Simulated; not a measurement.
Consider AlP (interface cell).

Input

```
crystal:
  lattice:
    - [3.8938964419, 0.0, 0.0]
    - [0.0, 9.5380593939, 0.0]
    - [0.0, 0.0, 13.4888529536]
  atoms:
    - { symbol: Al, position: [0.0, 0.0, 0.0] }
    - { symbol: Al, position: [0.0, 0.3333333333, 0.3333333333] }
    - { symbol: P, position: [0.5, 0.75, 0.25] }
    - { symbol: Al, position: [0.0, 0.6666666667, 0.1666666667] }
    - { symbol: P, position: [0.5, 0.0833333333, 0.0833333333] }
    - { symbol: P, position: [0.5, 0.4166666667, 0.4166666667] }
    - { symbol: Al, position: [0.5, 0.0, 0.25] }
    - { symbol: P, position: [0.0, 0.75, 0.0] }
    - { symbol: P, position: [0.0, 0.0833333333, 0.3333333333] }
    - { symbol: Al, position: [0.5, 0.3333333333, 0.0833333333] }
    - { symbol: Al, position: [0.5, 0.6666666667, 0.4166666667] }
    - { symbol: P, position: [0.0, 0.4166666667, 0.1666666667] }
    - { symbol: P, position: [0.0, 1.0, 0.5] }
    - { symbol: P, position: [0.0, 0.3333333333, 0.8333333333] }
    - { symbol: Al, position: [0.5, 0.75, 0.75] }
    - { symbol: P, position: [0.0, 0.6666666667, 0.6666666667] }
    - { symbol: Al, position: [0.5, 0.0833333333, 0.5833333333] }
    - { symbol: Al, position: [0.5, 0.4166666667, 0.9166666667] }
    - { symbol: P, position: [0.5, 0.0, 0.75] }
    - { symbol: Al, position: [0.0, 0.75, 0.5] }
    - { symbol: Al, position: [0.0, 0.0833333333, 0.8333333333] }
    - { symbol: P, position: [0.5, 0.3333333333, 0.5833333333] }
    - { symbol: P, position: [0.5, 0.6666666667, 0.9166666667] }
    - { symbol: Al, position: [0.0, 0.4166666667, 0.6666666667] }
basis:
  ecutwfc: 420
kpoints:
  mp_grid: { grid: [8, 4, 2] }
hamiltonian:
  xc: pbe
scf:
  occupations: { method: gaussian, width: 0.05 }
output:
  forces: true
  stress: true
  eigenvalues: true
  populations: true
  write_density: true
  write_potential: true
  elf: true
  volumetric_format: npy
relax:
  adjacent_minimum: "off"
  f_tol: 0.02
  max_steps: 45
  cell: { fix: [a, b, alpha, beta, gamma], stress_tol: 0.1 }
```

Launched as:

```sh
dft run input.yaml --threads 4 --pin off --max-ram 11264MiB --backend cpu --events-out ev --progress --plain --runs-dir out
```

The fields are those of the run's last geometry, not of the input's.

These are results of DFT PBE, scalar-relativistic, plane waves, PAW, not measurements.

Q: What will maps of the valence pseudo-density and electron localisation function show?

A: Al–P (2.39 Å): ρ is about 0.5 e/Å³ halfway; the ELF peaks at about 0.95 between the atoms; a shared electron pair.

Q: Does the calculation give a band gap?

A: It is gapped, with a Kohn–Sham gap of 0.50 eV at the computed k-points (the band edges may lie off the mesh, which would make the gap smaller).

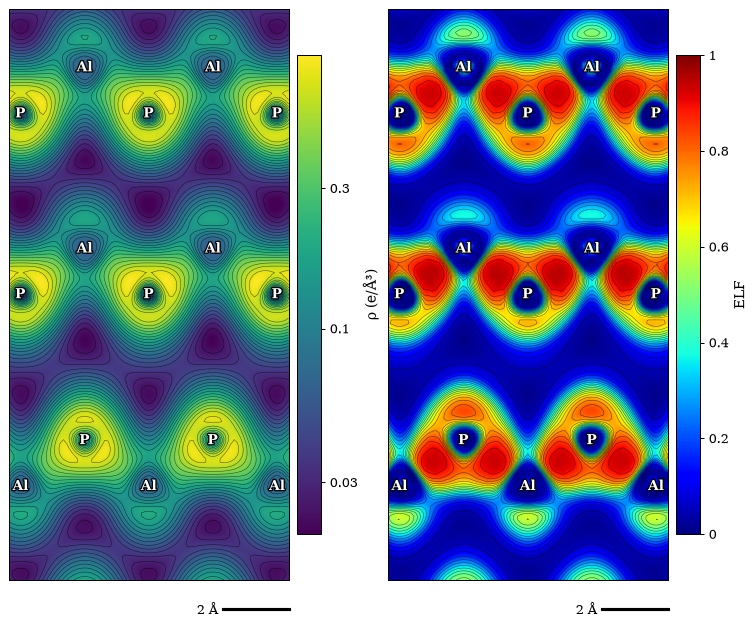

Computed valence pseudo-density and electron localisation function on the (011̄) plane of the calculation cell, in this order. 

In a PAW calculation such maps are meaningful between the atoms, not at the nuclei.

Timing: the PBE cell relaxation behind this (24 atoms in its input) took 98 s (wall time) on 4 threads of Intel Xeon 6975P-C (Granite Rapids), with a peak memory of 1.8 GiB. The host was shared, so the time is rough. The program was a development build.
